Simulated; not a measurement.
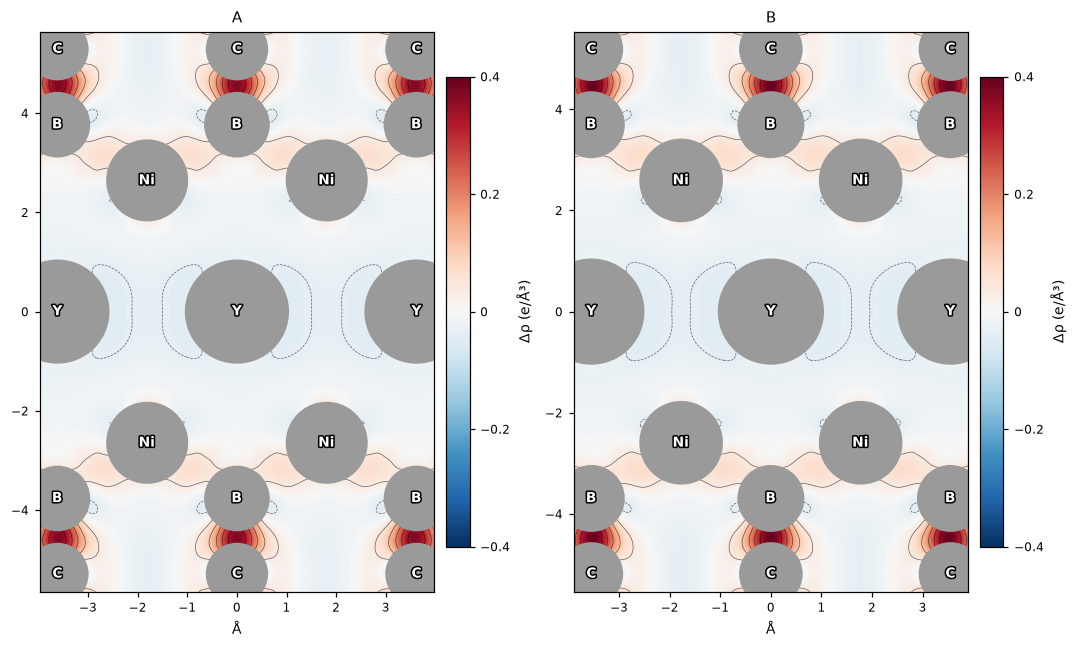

YNi₂B₂C: deformation density on the (100) plane of the conventional cell at two volumes, with the same fractional coordinates and one colour scale. Grey discs cover the cores. Panel A has 106 % of the volume of panel B.

Space group I4/mmm; computed without spin polarisation. The cell comes from a database of computed structures, not from a measurement.

Method: DFT PBEsol, scalar-relativistic, plane waves, PAW.

What changes between the database cell and the scaled one?

Answer. The pressure is −6 GPa in B and −15 GPa in A.
- Bader charges in B: Y +1.76, Ni −0.18, B +0.49 and C −2.38 e; in A: Y +1.78, Ni −0.16, B +0.45 and C −2.36 e.
- The rearranged charge is 0.15 e an atom in B and 0.15 e in A.

Run times: 81 s (base cell) and 72 s (scaled cell), on 2 threads of Arm Neoverse N1, on a shared host.
